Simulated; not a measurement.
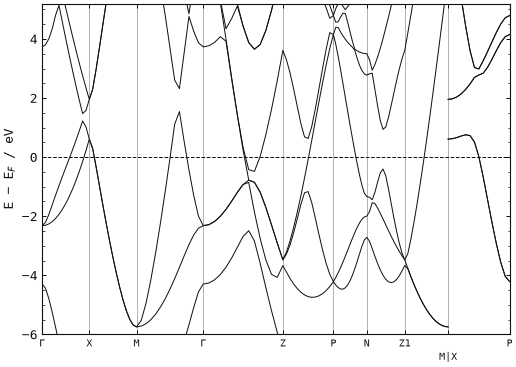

Write a caption that states what the plot shows.

Band structure of Ge, space group I4_1/amd, 2 atoms in the primitive cell (a = 5.149 Å, c = 2.795 Å (tetragonal axes)). Method: BLYP, built-in PAW, no spin polarisation, no spin-orbit coupling, 11×11×11 k mesh, 420 eV cutoff, Fermi-Dirac smearing of 0.05 eV. Energies are counted from the Fermi level.

A metal: 4 bands cross the Fermi level along this path. Bands cross the Fermi level on Γ–X, X–M, M–Γ, Γ–Z, Z–P, P–N, Z1–M and X–P, and not on N–Z1. At Z the nearest levels lie 3.47 eV below and 3.61 eV above the Fermi level.

The PAW data sets were made with another functional. The cell is at 10 GPa in this functional. This isn't the form of Ge at room conditions, which is diamond. In reduced coordinates of the cell that was run, X is (0, 0, 0.5), M is (−0.5, 0.5, 0.5), Z is (0.324, 0.324, −0.324), P is (0.25, 0.25, 0.25), N is (0, 0.5, 0) and Z1 is (−0.324, 0.676, 0.324).

Run time: the BLYP band structure behind this (2 atoms in its input) took 15 s of wall time on 2 threads of Intel Xeon at 2.5 GHz (Skylake/Cascade Lake), with a peak memory of 0.38 GiB. The host was shared with other jobs. The program was a development build.
